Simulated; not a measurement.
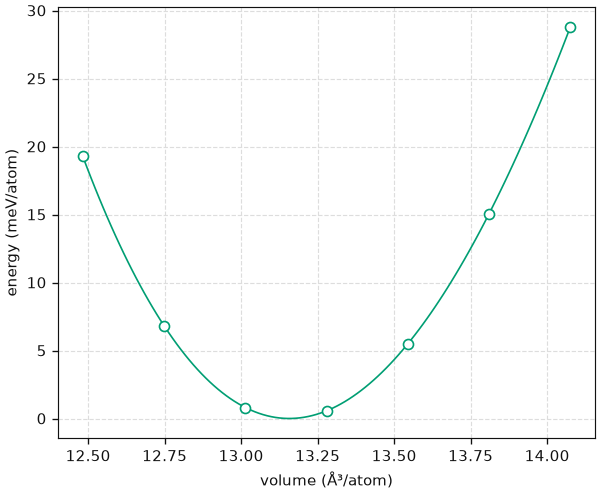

The figure shows the energy against volume for TiNi, space group P4/nmm (No. 129).

Structure:
```cif
data_structure
_symmetry_space_group_name_H-M 'P 1'
_symmetry_Int_Tables_number 1
_cell_length_a 3.8219
_cell_length_b 3.8219
_cell_length_c 3.6362
_cell_angle_alpha 90.000
_cell_angle_beta 90.000
_cell_angle_gamma 90.000
_cell_volume 53.12
loop_
_atom_site_label
_atom_site_type_symbol
_atom_site_fract_x
_atom_site_fract_y
_atom_site_fract_z
_atom_site_occupancy
Ni1 Ni 0.00000 0.00000 0.00000 1
Ni2 Ni 0.50000 0.50000 0.00000 1
Ti1 Ti 0.50000 0.00000 0.51920 1
Ti2 Ti 0.00000 0.50000 0.48080 1
```

Computed with an electronic-structure code: plane-wave DFT, collinear spins; energies at scaled volumes of the given cell, shape and fractions fixed, counted from the fit's minimum, third-order Birch-Murnaghan fit. Level: r2SCAN, collinear spin.

```
       setting        value
        k mesh        7×7×7
   occupations  Fermi–Dirac
smearing width      0.05 eV
    potentials   built-in PAW
   wave cutoff       500 eV
density cutoff      2000 eV
```

From this curve and the settings, what does the calculation give for the pressure at the same points?

The pressure falls from 9.62 GPa at volume 12.48 Å³/atom to −9.47 GPa at 14.08 Å³/atom, and changes sign near 13.16 Å³/atom.

```tsv
volume (Å³/atom)	pressure (GPa)
12.48	9.62
12.75	5.50
13.01	1.82
13.28	-1.47
13.54	-4.42
13.81	-7.07
14.08	-9.47
```

Caveats: state may lie high; the atomic fractions, and in a volume scan the shape, are frozen while scaling, which makes layered, chain and framework solids too stiff.

Run time: the r2SCAN equation of state behind this (4 atoms in its input) took 3.8 min on 2 threads of Intel Xeon Platinum 8259CL (Skylake/Cascade Lake). The host was shared, and the program was a development build.
